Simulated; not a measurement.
**Geometry relaxation of Sr4Ti5O12 (part 1 of 3)**

System: Sr4Ti5O12 (slab, 21 atoms in the cell).
Method: DFT PBE, scalar-relativistic, plane waves, PAW, PAW set soft_1, spin-polarised.

The structure derives from an entry of the Crystallography Open Database. The input holds or restrains some coordinates. It belongs to a series of runs on one base structure; here: end point B relaxed. Figures and captions count atoms from 1; the log counts them from 0 in places.

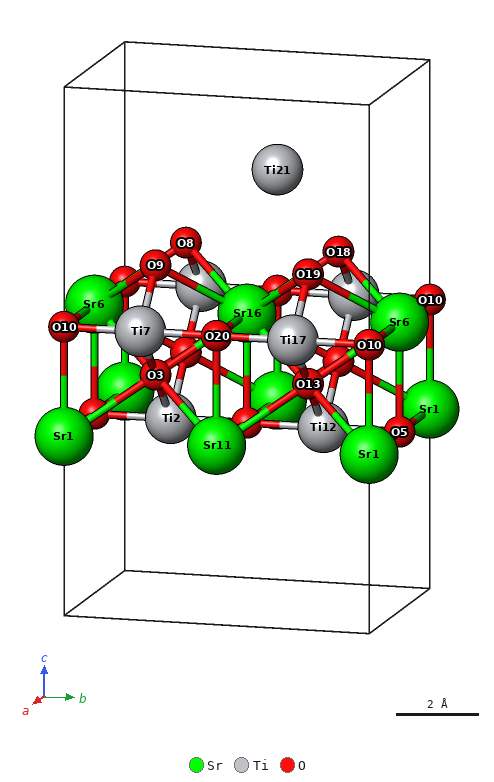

*The structure as given in the input (ball-and-stick view of the cell of the calculation, with the vacuum cut short, seen slightly off an axis; atoms are numbered from 1 in the order of the input). An atom can appear more than once, as a periodic image.*

## Results in brief

```json
{"quantity": "outcome", "value": "converged under the restraints of the input"}
{"quantity": "electrons treated", "value": "172"}
{"quantity": "free energy", "value": "−33508.5452 eV"}
{"quantity": "Fermi energy", "value": "2.994 eV"}
{"quantity": "net moment of the cell", "value": "2.25 μB"}
{"quantity": "integrated absolute moment", "value": "3.98 μB"}
{"quantity": "final volume", "value": "653.08 Å³"}
{"quantity": "largest force (length of the vector) at the end, held atoms and coordinates included", "value": "1.860 eV/Å"}
{"quantity": "hardware", "value": "4 threads of Arm Neoverse V2, 24 GiB of memory available, shared host"}
{"quantity": "wall time", "value": "14 min (CPU time 54 min)"}
{"quantity": "peak memory", "value": "2.3 GiB"}
```

## Remarks

The electronic state found may not be the lowest one. Notes on the run: a screening estimate came out negative during mixing.

## Input
```yaml
crystal:
  lattice:
    - [5.522504, 0.0, 0.0]
    - [0.0, 7.81, 0.0]
    - [0.0, 0.0, 15.141878]
  atoms:
    - { symbol: Sr, position: [0.0, 0.0, 0.06604201] }
    - { symbol: Ti, position: [0.5, 0.25, 0.06604201] }
    - { symbol: O, position: [0.74999999, 0.25, 0.15722132] }
    - { symbol: O, position: [0.25, 0.25, 0.15722132] }
    - { symbol: O, position: [0.5, 0.0, 0.06604201] }
    - { symbol: Sr, position: [0.5, 0.0, 0.24840063] }
    - { symbol: Ti, position: [0.0, 0.25, 0.24840063] }
    - { symbol: O, position: [0.25, 0.25, 0.33957994] }
    - { symbol: O, position: [0.74999999, 0.25, 0.33957994] }
    - { symbol: O, position: [0.0, 0.0, 0.24840063] }
    - { symbol: Sr, position: [0.0, 0.5, 0.06604201] }
    - { symbol: Ti, position: [0.5, 0.75, 0.06604201] }
    - { symbol: O, position: [0.74999999, 0.75, 0.15722132] }
    - { symbol: O, position: [0.25, 0.75, 0.15722132] }
    - { symbol: O, position: [0.5, 0.5, 0.06604201] }
    - { symbol: Sr, position: [0.5, 0.5, 0.24840063] }
    - { symbol: Ti, position: [0.0, 0.75, 0.24840063] }
    - { symbol: O, position: [0.25, 0.75, 0.33957994] }
    - { symbol: O, position: [0.74999999, 0.75, 0.33957994] }
    - { symbol: O, position: [0.0, 0.5, 0.24840063] }
    - { symbol: Ti, position: [0.41666666, 0.58333333, 0.48355151], spin: 1.0 }
magnetization:
  spin_polarized: true
basis:
  ecutwfc: 420.0
kpoints:
  mp_grid: { grid: [3, 2, 1] }
hamiltonian:
  xc: pbe
  pseudopotentials: { kind: paw, paw: { folder: soft_1 } }
scf:
  occupations: { method: fermi_dirac, width: 0.05 }
  lower_state_search: "off"
relax:
  f_tol: 0.03
  max_steps: 60
  adjacent_minimum: "off"
  constraints: [{ sites: [0, 1, 4, 10, 11, 14] }]
```

Launch command:
```bash
dft run input.yaml --threads 4 --pin off --max-ram 10240MiB --backend cpu --events-out ev --progress --plain --runs-dir out
```

## The program's output
```
Engine: dft, aarch64-unknown-linux-gnu
Pseudopotentials: kind: paw
Pseudopotential: Sr, paw, valence charge 10, recommended cutoff 420 eV (normal), [file]
Pseudopotential: Ti, paw, valence charge 12, recommended cutoff 420 eV (normal), [file]
Pseudopotential: O, paw, valence charge 6, recommended cutoff 420 eV (normal), [file]
Functional definition: PBE
  parameter kappa = 0.804
  parameter beta = 0.06672455060314922
  exchange = pbe_x(kappa = kappa, mu = beta*pi^2/3)
  correlation = pbe_c(beta = beta)
Crystal: 21 atoms, lattice volume = 653.081 Å³
Basis set: ecut = 420 eV, 12759 PW (Γ), exchange–correlation on 80×108×216 points (8 copies of the dense FFT grid, shifted against one another)
Bands: 108, of which v1, the nominal top of the filled ones, is band 86 counted from 1 (85 counted from 0)
Symmetry: 1 space group operations
Space group: P1 (ITA 1), of the structure as read, at distance tolerance 8.7e-5 Å
Magnetic group: BNS 1.1 (UNI 1), of the structure as read, at distance tolerance 8.7e-5 Å
k-points: 4 of 6 (time reversal used)
Non-local potential: Sr, projectors of the file, l = 0: 3, l = 1: 2, l = 2: 2
Non-local potential: Ti, projectors of the file, l = 0: 3, l = 1: 2, l = 2: 3, l = 3: 1
Non-local potential: O, projectors of the file, l = 0: 2, l = 1: 2, l = 2: 1
PAW form: soft (Blöchl's): semilocal exchange-correlation on the pseudo side does not see the compensation charge
PAW one-centre angular grid: Sr, 110 points (default); XC on 64 Gauss nodes
PAW one-centre angular grid: Ti, 590 points (default); XC on 64 Gauss nodes
PAW one-centre angular grid: O, 110 points (default); XC on 64 Gauss nodes
Initial density: superposition of atomic densities (neutral atoms: chi_scale 0, normalization atom)
Starting moments: Σ|m| = 1 μB on 1 of 21 sites
Initial wavefunctions: pseudopotential atomic-orbital guess
Functional: x = pbe(κ = 0.804, μ = 0.2195149727645171), c = pbe(β = 0.06672455060314922)
SCF iter   1: F=—  HF=-33537.876369 eV  |F-HF|=—  |Δ(HF+E_count)|=         —  Δρ=6.70e-2 (↑6.70e-2 ↓6.02e-2)  dr2=2.08e2  dr2_m=7.12e-1  M=0.002 μB ∫|m|=0.038 μB  β_m=0.30  ethr=3.10e-3  ⟨swp⟩=14.1  Hψ=5095  notcnv=0  defer=3
preconditioner: auto → LDOS  [metal: Δε(μ)=0.094 eV  Ē_g=11.081 eV  σ=0.050 eV  W_gap=0.39  n_scr=116 (ndim 8)  ℏωp=14.5 eV  f_vac=0.432  D(μ)=9.75/eV (n_scr^D=52)]
spin=Collinear: LDOS preconditioning applied to the charge; magnetization (m = ρ↑ − ρ↓) channel mixes plain (no charge-response kernel on spin).
SCF iter   2: F=—  HF=-33561.590567 eV  |F-HF|=—  |Δ(HF+E_count)|=    2.37e1  Δρ=1.15e-1 (↑1.02e-1 ↓1.15e-1)  dr2=8.47e2  dr2_m=2.99e-1  M=0.028 μB ∫|m|=0.095 μB  β_m=0.30  ethr=3.10e-3  ⟨swp⟩=10.1  Hψ=5236  notcnv=0  defer=13
SCF iter   3: F=—  HF=-33514.211548 eV  |F-HF|=—  |Δ(HF+E_count)|=    4.74e1  Δρ=4.27e-2 (↑4.27e-2 ↓3.64e-2)  dr2=9.87e1  dr2_m=1.42e-1  M=0.002 μB ∫|m|=0.068 μB  β_m=0.30  ethr=3.10e-3  ⟨swp⟩=4.9  Hψ=2490  notcnv=0  defer=108
SCF iter   4: F=—  HF=-33504.360340 eV  |F-HF|=—  |Δ(HF+E_count)|=    9.85e0  Δρ=3.18e-2 (↑3.18e-2 ↓2.59e-2)  dr2=6.86e1  dr2_m=7.03e-2  M=0.006 μB ∫|m|=0.032 μB  β_m=0.30  ethr=3.10e-3  ⟨swp⟩=8.8  Hψ=2125  notcnv=0  defer=73
SCF iter   5: F=—  HF=-33498.473418 eV  |F-HF|=—  |Δ(HF+E_count)|=    5.89e0  Δρ=1.82e-2 (↑1.82e-2 ↓1.73e-2)  dr2=3.91e1  dr2_m=5.17e-1  M=1.298 μB ∫|m|=1.324 μB  β_m=1.00  ethr=3.10e-3  ⟨swp⟩=4.1  Hψ=1597  notcnv=0  defer=72
SCF iter   6: F=—  HF=-33497.299759 eV  |F-HF|=—  |Δ(HF+E_count)|=    1.17e0  Δρ=1.31e-2 (↑1.25e-2 ↓1.31e-2)  dr2=1.03e1  dr2_m=2.33e-1  M=2.212 μB ∫|m|=2.340 μB  β_m=1.00  ethr=3.10e-3  ⟨swp⟩=2.2  Hψ=870  notcnv=0  defer=72
SCF iter   7: F=—  HF=-33497.580613 eV  |F-HF|=—  |Δ(HF+E_count)|=   2.81e-1  Δρ=3.93e-2 (↑3.93e-2 ↓1.53e-2)  dr2=3.14e1  dr2_m=2.33e0  M=4.298 μB ∫|m|=4.535 μB  β_m=1.00  ethr=3.10e-3  ⟨swp⟩=9.9  Hψ=2066  notcnv=0  defer=21
SCF iter   8: F=—  HF=-33497.239527 eV  |F-HF|=—  |Δ(HF+E_count)|=   3.41e-1  Δρ=4.31e-2 (↑4.31e-2 ↓1.20e-2)  dr2=3.17e1  dr2_m=4.10e0  M=0.952 μB ∫|m|=1.437 μB  β_m=0.30  ethr=3.10e-3  ⟨swp⟩=4.6  Hψ=1179  notcnv=0  defer=18
SCF iter   9: F=—  HF=-33499.561217 eV  |F-HF|=—  |Δ(HF+E_count)|=    2.32e0  Δρ=4.82e-2 (↑4.82e-2 ↓1.05e-2)  dr2=7.66e1  dr2_m=2.65e0  M=5.329 μB ∫|m|=5.487 μB  β_m=1.00  ethr=3.10e-3  ⟨swp⟩=4.8  Hψ=1329  notcnv=0  defer=18
SCF iter  10: F=—  HF=-33497.265124 eV  |F-HF|=—  |Δ(HF+E_count)|=    2.30e0  Δρ=2.18e-2 (↑2.18e-2 ↓1.73e-2)  dr2=3.39e1  dr2_m=8.71e-2  M=4.516 μB ∫|m|=5.072 μB  β_m=1.00  ethr=3.10e-3  ⟨swp⟩=3.6  Hψ=1174  notcnv=0  defer=31
SCF iter  11: F=—  HF=-33497.189998 eV  |F-HF|=—  |Δ(HF+E_count)|=   7.51e-2  Δρ=2.81e-2 (↑2.81e-2 ↓1.31e-2)  dr2=7.28e0  dr2_m=2.46e0  M=1.742 μB ∫|m|=2.479 μB  β_m=0.30  ethr=3.10e-3  ⟨swp⟩=3.4  Hψ=1188  notcnv=0  defer=42
SCF iter  12: F=—  HF=-33497.361326 eV  |F-HF|=—  |Δ(HF+E_count)|=   1.71e-1  Δρ=8.22e-3 (↑8.22e-3 ↓7.84e-3)  dr2=3.88e0  dr2_m=4.64e-2  M=3.272 μB ∫|m|=3.971 μB  β_m=1.00  ethr=3.10e-3  ⟨swp⟩=2.8  Hψ=1079  notcnv=0  defer=36
SCF iter  13: F=—  HF=-33497.730803 eV  |F-HF|=—  |Δ(HF+E_count)|=   3.69e-1  Δρ=1.88e-2 (↑1.88e-2 ↓8.61e-3)  dr2=2.16e1  dr2_m=2.50e-1  M=3.763 μB ∫|m|=4.533 μB  β_m=1.00  ethr=2.25e-3  ⟨swp⟩=3.8  Hψ=1117  notcnv=0  defer=41
SCF iter  14: F=—  HF=-33497.479038 eV  |F-HF|=—  |Δ(HF+E_count)|=   2.52e-1  Δρ=2.48e-2 (↑2.48e-2 ↓8.59e-3)  dr2=7.47e0  dr2_m=1.58e0  M=1.797 μB ∫|m|=2.834 μB  β_m=0.30  ethr=2.25e-3  ⟨swp⟩=3.6  Hψ=1159  notcnv=0  defer=44
SCF iter  15: F=—  HF=-33497.583808 eV  |F-HF|=—  |Δ(HF+E_count)|=   1.05e-1  Δρ=2.00e-2 (↑2.00e-2 ↓4.85e-3)  dr2=6.81e0  dr2_m=8.10e-1  M=1.812 μB ∫|m|=2.979 μB  β_m=0.30  ethr=2.25e-3  ⟨swp⟩=2.1  Hψ=907  notcnv=0  defer=39
SCF iter  16: F=—  HF=-33497.523914 eV  |F-HF|=—  |Δ(HF+E_count)|=   5.99e-2  Δρ=5.31e-3 (↑5.31e-3 ↓2.51e-3)  dr2=4.46e-1  dr2_m=4.66e-2  M=2.851 μB ∫|m|=4.098 μB  β_m=1.00  ethr=2.25e-3  ⟨swp⟩=2.8  Hψ=1007  notcnv=0  defer=35
SCF iter  17: F=—  HF=-33497.774046 eV  |F-HF|=—  |Δ(HF+E_count)|=   2.50e-1  Δρ=1.50e-2 (↑1.50e-2 ↓3.38e-3)  dr2=6.17e0  dr2_m=2.44e-1  M=3.536 μB ∫|m|=5.092 μB  β_m=1.00  ethr=2.59e-4  ⟨swp⟩=5.4  Hψ=1948  notcnv=0  defer=41
SCF iter  18: F=—  HF=-33497.611223 eV  |F-HF|=—  |Δ(HF+E_count)|=   1.63e-1  Δρ=5.63e-3 (↑3.76e-3 ↓5.63e-3)  dr2=3.16e-1  dr2_m=9.45e-2  M=2.662 μB ∫|m|=5.039 μB  β_m=0.30  ethr=2.59e-4  ⟨swp⟩=5.2  Hψ=1694  notcnv=0  defer=41
Mixer restart at iter 18: flushing history
spin-set hold released at iteration 18 (site moments' squared step at or under half its running peak, from the soft ceiling on): the magnetisation degrees of freedom join the quasi-Newton model from the next iteration; the mixer history was flushed
SCF iter  19: F=—  HF=-33497.668707 eV  |F-HF|=—  |Δ(HF+E_count)|=   5.75e-2  Δρ=4.51e-3 (↑3.50e-3 ↓4.51e-3)  dr2=1.13e-1  dr2_m=8.00e-2  M=2.530 μB ∫|m|=5.132 μB  β_m=0.57  ethr=1.84e-4  ⟨swp⟩=2.4  Hψ=984  notcnv=0  defer=41
SCF iter  20: F=—  HF=-33497.810220 eV  |F-HF|=—  |Δ(HF+E_count)|=   1.42e-1  Δρ=5.44e-3 (↑5.44e-3 ↓1.39e-3)  dr2=4.61e-1  dr2_m=5.78e-2  M=2.255 μB ∫|m|=5.220 μB  β_m=0.78  ethr=6.59e-5  ⟨swp⟩=5.5  Hψ=1930  notcnv=0  defer=39  recentre
SCF iter  21: F=—  HF=-33497.796455 eV  |F-HF|=—  |Δ(HF+E_count)|=   1.38e-2  Δρ=5.26e-3 (↑5.26e-3 ↓1.52e-3)  dr2=3.60e-1  dr2_m=5.78e-2  M=2.306 μB ∫|m|=5.227 μB  β_m=0.91  ethr=6.59e-5  ⟨swp⟩=2.8  Hψ=1030  notcnv=0  defer=38
SCF iter  22: F=—  HF=-33497.848747 eV  |F-HF|=—  |Δ(HF+E_count)|=   5.23e-2  Δρ=5.77e-3 (↑5.77e-3 ↓2.24e-3)  dr2=1.01e0  dr2_m=3.31e-2  M=2.234 μB ∫|m|=5.321 μB  β_m=0.57  ethr=6.59e-5  ⟨swp⟩=4.1  Hψ=1697  notcnv=0  defer=39  recentre
SCF iter  23: F=—  HF=-33497.862741 eV  |F-HF|=—  |Δ(HF+E_count)|=   1.40e-2  Δρ=4.60e-3 (↑4.60e-3 ↓2.58e-3)  dr2=5.19e-1  dr2_m=2.29e-2  M=2.325 μB ∫|m|=5.517 μB  β_m=0.61  ethr=6.59e-5  ⟨swp⟩=6.1  Hψ=1907  notcnv=0  defer=42
SCF iter  24: F=—  HF=-33497.827613 eV  |F-HF|=—  |Δ(HF+E_count)|=   3.51e-2  Δρ=3.24e-3 (↑3.24e-3 ↓1.17e-3)  dr2=2.13e-1  dr2_m=1.60e-2  M=2.303 μB ∫|m|=5.581 μB  β_m=0.80  ethr=6.59e-5  ⟨swp⟩=4.4  Hψ=1806  notcnv=0  defer=43
SCF iter  25: F=—  HF=-33497.819982 eV  |F-HF|=—  |Δ(HF+E_count)|=   7.63e-3  Δρ=1.62e-3 (↑1.62e-3 ↓8.52e-4)  dr2=8.29e-3  dr2_m=7.64e-3  M=2.352 μB ∫|m|=5.706 μB  β_m=0.90  ethr=6.59e-5  ⟨swp⟩=2.5  Hψ=1600  notcnv=0  defer=41
SCF iter  26: F=—  HF=-33497.830001 eV  |F-HF|=—  |Δ(HF+E_count)|=   1.00e-2  Δρ=2.20e-3 (↑2.20e-3 ↓6.11e-4)  dr2=8.62e-2  dr2_m=7.25e-3  M=2.416 μB ∫|m|=5.648 μB  β_m=0.90  ethr=4.82e-6  ⟨swp⟩=3.6  Hψ=1815  notcnv=0  defer=41
SCF iter  27: F=—  HF=-33497.829610 eV  |F-HF|=—  |Δ(HF+E_count)|=   3.91e-4  Δρ=1.14e-3 (↑1.14e-3 ↓6.11e-4)  dr2=2.45e-2  dr2_m=1.79e-3  M=2.403 μB ∫|m|=5.614 μB  β_m=0.87  ethr=4.82e-6  ⟨swp⟩=2.5  Hψ=1652  notcnv=0  defer=41
[...]
The SCF converged. Along the directions that its mixing steps explored, a Ritz value of the dielectric operator 1 − χ₀K read negative at each of the last 4 readings (its real part and the size of its imaginary part sum to between -0.047 and -0.044).
  greatest PAW one-centre occupation: 0.999 electrons in one spin orbital (limit 2), on the Ti atom at site 6 (counted from 0), in its partial waves of l = 0
relax step   1: F+E_penalty+E_count = -33497.83204121 eV  Δ(F+E_penalty+E_count) = +0.000e0 eV  max|allowed force component| = 6.912e0 eV/Å  Δτ_max = 0.0000 Å  (59 SCF iters, dr2 threshold 2.25e-5 eV, accepted)
Initial density: handed on by an earlier stage of this run
Starting moments: Σ|m| = 1 μB on 1 of 21 sites; this step starts from the density that it was given
Initial wavefunctions: those handed on with the density
preconditioner: auto → Resta (q_TF=auto, 2.184 Å⁻¹)  ε∞=3.5  [insulator: Δε(μ)=0.133 eV  Ē_g=10.326 eV  σ=0.050 eV  W_gap=0.58  n_scr=116 (ndim 8)  ℏωp=16.2 eV  f_vac=0.477  D(μ)=3.15/eV (n_scr^D=10)  ε∞_Penn≈3.5  vacuum switching on, ρ_ref=7.7e-3 e/Å³]
spin=Collinear: Resta preconditioning applied to the charge; magnetization (m = ρ↑ − ρ↓) channel mixes plain (no charge-response kernel on spin).
preconditioner: auto → LDOS  [metal: Δε(μ)=0.016 eV  Ē_g=10.109 eV  σ=0.050 eV  W_gap=0.08  n_scr=116 (ndim 8)  ℏωp=16.2 eV  f_vac=0.477  D(μ)=16.06/eV (n_scr^D=100)]
spin=Collinear: LDOS preconditioning applied to the charge; magnetization (m = ρ↑ − ρ↓) channel mixes plain (no charge-response kernel on spin).
Mixer restart at iter 39: flushing history
relax step   2: F+E_penalty+E_count = -33501.12242921 eV  Δ(F+E_penalty+E_count) = -3.290e0 eV  max|allowed force component| = 5.673e0 eV/Å  Δτ_max = 0.1949 Å  (46 SCF iters, accepted)
preconditioner: auto → LDOS  [metal: Δε(μ)=0.119 eV  Ē_g=10.449 eV  σ=0.050 eV  W_gap=0.50  n_scr=116 (ndim 8)  ℏωp=16.2 eV  f_vac=0.481  D(μ)=4.10/eV (n_scr^D=10)]
spin=Collinear: LDOS preconditioning applied to the charge; magnetization (m = ρ↑ − ρ↓) channel mixes plain (no charge-response kernel on spin).
  greatest PAW one-centre occupation: 0.999 electrons in one spin orbital (limit 2), on the Ti atom at site 16 (counted from 0), in its partial waves of l = 0
relax step   3: F+E_penalty+E_count = -33504.37087600 eV  Δ(F+E_penalty+E_count) = -3.248e0 eV  max|allowed force component| = 3.813e0 eV/Å  Δτ_max = 0.1965 Å  (61 SCF iters, accepted)
preconditioner: auto → LDOS  [metal: Δε(μ)=0.123 eV  Ē_g=10.728 eV  σ=0.050 eV  W_gap=0.48  n_scr=116 (ndim 8)  ℏωp=16.2 eV  f_vac=0.486  D(μ)=4.16/eV (n_scr^D=10)]
spin=Collinear: LDOS preconditioning applied to the charge; magnetization (m = ρ↑ − ρ↓) channel mixes plain (no charge-response kernel on spin).
preconditioner: auto → Resta (q_TF=auto, 2.184 Å⁻¹)  ε∞=3.2  [insulator: Δε(μ)=0.211 eV  Ē_g=10.821 eV  σ=0.050 eV  W_gap=0.57  n_scr=116 (ndim 8)  ℏωp=16.2 eV  f_vac=0.485  D(μ)=5.62/eV (n_scr^D=22)  ε∞_Penn≈3.2  vacuum switching on, ρ_ref=8.5e-3 e/Å³]
spin=Collinear: Resta preconditioning applied to the charge; magnetization (m = ρ↑ − ρ↓) channel mixes plain (no charge-response kernel on spin).
Mixer restart at iter 43: flushing history
relax step   4: F+E_penalty+E_count = -33506.28287940 eV  Δ(F+E_penalty+E_count) = -1.912e0 eV  max|allowed force component| = 2.010e0 eV/Å  Δτ_max = 0.1950 Å  (51 SCF iters, accepted)
preconditioner: auto → Resta (q_TF=auto, 2.184 Å⁻¹)  ε∞=3.1  [insulator: Δε(μ)=0.299 eV  Ē_g=11.089 eV  σ=0.050 eV  W_gap=0.90  n_scr=116 (ndim 8)  ℏωp=16.2 eV  f_vac=0.490  D(μ)=2.17/eV (n_scr^D=2)  ε∞_Penn≈3.1  vacuum switching on, ρ_ref=8.9e-3 e/Å³]
spin=Collinear: Resta preconditioning applied to the charge; magnetization (m = ρ↑ − ρ↓) channel mixes plain (no charge-response kernel on spin).
  greatest PAW one-centre occupation: 0.999 electrons in one spin orbital (limit 2), on the Ti atom at site 20 (counted from 0), in its partial waves of l = 0
relax step   5: F+E_penalty+E_count = -33506.91190711 eV  Δ(F+E_penalty+E_count) = -6.290e-1 eV  max|allowed force component| = 9.997e-1 eV/Å  Δτ_max = 0.1947 Å  (22 SCF iters, accepted)
preconditioner: auto → Resta (q_TF=auto, 2.184 Å⁻¹)  ε∞=3.1  [insulator: Δε(μ)=0.252 eV  Ē_g=11.185 eV  σ=0.050 eV  W_gap=0.85  n_scr=116 (ndim 8)  ℏωp=16.2 eV  f_vac=0.493  D(μ)=2.80/eV (n_scr^D=6)  ε∞_Penn≈3.1  vacuum switching on, ρ_ref=9.1e-3 e/Å³]
spin=Collinear: Resta preconditioning applied to the charge; magnetization (m = ρ↑ − ρ↓) channel mixes plain (no charge-response kernel on spin).
  greatest PAW one-centre occupation: 0.999 electrons in one spin orbital (limit 2), on the Ti atom at site 1 (counted from 0), in its partial waves of l = 0
relax step   6: F+E_penalty+E_count = -33507.40368651 eV  Δ(F+E_penalty+E_count) = -4.918e-1 eV  max|allowed force component| = 9.783e-1 eV/Å  Δτ_max = 0.1951 Å  (25 SCF iters, accepted)
preconditioner: auto → Resta (q_TF=auto, 2.184 Å⁻¹)  ε∞=3.1  [insulator: Δε(μ)=0.170 eV  Ē_g=11.201 eV  σ=0.050 eV  W_gap=0.66  n_scr=116 (ndim 8)  ℏωp=16.2 eV  f_vac=0.497  D(μ)=4.27/eV (n_scr^D=10)  ε∞_Penn≈3.1  vacuum switching on, ρ_ref=9.1e-3 e/Å³]
spin=Collinear: Resta preconditioning applied to the charge; magnetization (m = ρ↑ − ρ↓) channel mixes plain (no charge-response kernel on spin).
preconditioner: auto → LDOS  [metal: Δε(μ)=0.048 eV  Ē_g=11.167 eV  σ=0.050 eV  W_gap=0.23  n_scr=116 (ndim 8)  ℏωp=16.2 eV  f_vac=0.496  D(μ)=10.57/eV (n_scr^D=62)]
spin=Collinear: LDOS preconditioning applied to the charge; magnetization (m = ρ↑ − ρ↓) channel mixes plain (no charge-response kernel on spin).
```
